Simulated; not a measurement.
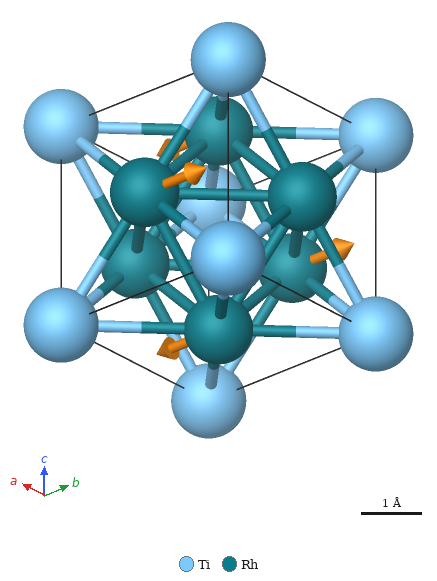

Phonons of solid TiRh3 at 0.98 times its rest volume, at the zone centre. The optical levels lie at 178 (×3), 193 (×3), 238 (×3) cm⁻¹. One mode is drawn. The orange arrows are the displacements of the atoms (eigenvector over the root of the mass), of arbitrary overall length and sign. The picture is a ball-and-stick view of the cell of the calculation, seen from a free direction.

Level of theory: DFT PBEsol, scalar-relativistic, plane waves, PAW. Set-up: plane-wave cutoff 420 eV; k-point mesh 12 × 12 × 12; occupations fermi dirac; smearing width 0.15 eV; no spin polarisation.

The frequencies depend somewhat on the k-mesh and the smearing.

To which level does it belong?

The level at 178 cm⁻¹. This is the T₂u mode (triply degenerate; one member of the set is drawn), the lowest optical level, silent by symmetry (neither infrared- nor Raman-active). The Ti atoms stay at rest; atoms of one kind move against one another, with no net shift of their sublattice.

Timing: the PBEsol phonon run behind this took 6.8 min on one thread of Arm Neoverse V1, with a peak memory of 2.1 GiB. The command was `dft run input.yaml --threads 1 --pin off --max-ram 3072MiB --backend cpu --events-out ev --progress --plain --runs-dir out`. The host was shared with other jobs. The program was a development build.
